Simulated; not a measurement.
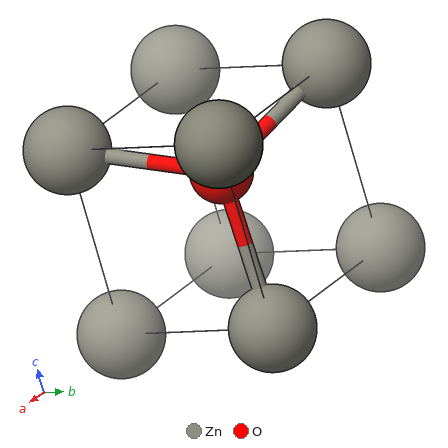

System: substitution (removed Zn, added Ga) in ZnO. The picture shows the cell.

Structure:
```yaml
crystal:
  lattice:
    - [0.00000, 2.30900, 2.30900]
    - [2.30900, 0.00000, 2.30900]
    - [2.30900, 2.30900, 0.00000]
  atoms:
    - { symbol: Zn, position: [0.00000, 0.00000, 0.00000] }
    - { symbol: O, position: [0.75000, 0.75000, 0.75000] }
```

Calculation: charge states of a point defect in a periodic supercell, each relaxed, energies over the elements' standard states with the Fermi level at the host's valence band top, point-charge and potential alignment terms added, no band filling term, levels over that top; plane waves with PAW datasets; energies extrapolated to zero smearing. Level: PBE, allowed.

- host atoms in supercell: 32
- wave cutoff: 420 eV
- k mesh: 2×2×2
- occupations: Gaussian
- smearing width: 0.01 eV
- k shift: (0, 0, 0) (mesh steps)
- start displacement: 0 Å
- defect kind: substitution
- removed element: Zn
- added element: Ga
- defect place: (0, 0, 0) (fraction of the host cell vector)
- host gap: 0.641 eV
- static dielectric xx yy zz: (11.24, 11.24, 11.24)

Describe the result: the formation energy of each charge state against the Fermi level.

Charge +1 is the lowest at every Fermi level in the gap, so no transition level lies inside it. The lowest state is +1 at the valence band top, +1 at mid-gap and +1 at the conduction band bottom, 0.64 eV higher. With the Fermi level at mid-gap the formation energy is −1.6 eV against the elements' standard states.

```csv
charge,formation energy with the Fermi level at the valence band top (eV)
+1,-1.90
0,-0.12
-1,2.61
```

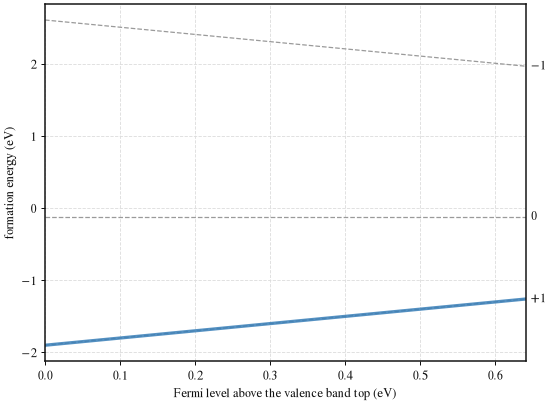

The thick line follows the lowest charge state; the axis spans the host's computed gap.

Limits of the calculation: a crossing between the sampled k points may be missed; charged cell in a neutralising background; coarse k mesh; fractional moment from partly filled bands; narrow smearing for a metal; no spin polarisation, a magnetic state may lie lower; potential alignment in doubt; small supercell; symmetry that the supercell leaves at the site kept.

Wall time of the runs with 32 atoms in the input: PBE single point, 7 s; PBE relaxation (3 runs), 20 to 63 s each. They ran on 4 threads of Arm Neoverse V1. Launch command: `dft run input.yaml --threads 4 --pin off --max-ram 8192MiB --backend cpu --events-out ev --progress --plain --runs-dir out`. Each time covers all that its run computed. The machines were shared, so the times are rough. The program was a development build.
